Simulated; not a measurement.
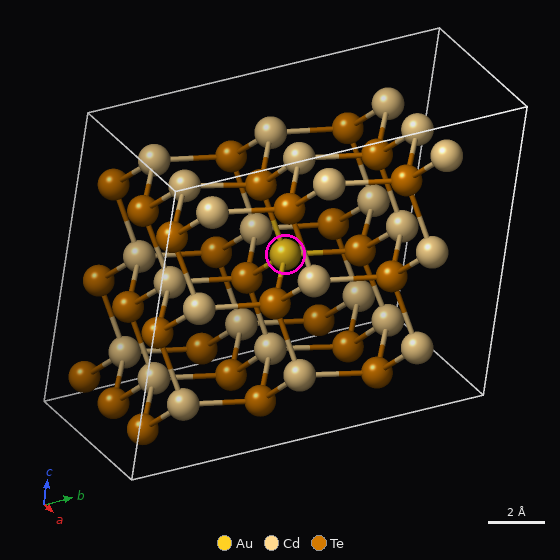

Crystal structure, ball-and-stick style, seen slightly off an axis. The supercell is outlined; an atom on or near a face, edge or corner is repeated at each equivalent position. The host is CdTe, in a cell of 54 sites, and the cell carries a charge of -1. A ring marks the defect's site.

> Describe the defect.

Gold on a cadmium site (a substitutional impurity). It is bonded to four Te in a tetrahedral arrangement at about 2.8 Å.

The atoms were relaxed in the host's cell with DFT PBE, scalar-relativistic, plane waves, PAW.

Run time: the PBE relaxation behind this took 4.7 min (wall time) on 8 threads of Intel Xeon 6975P-C (Granite Rapids). Shared machine; development build.
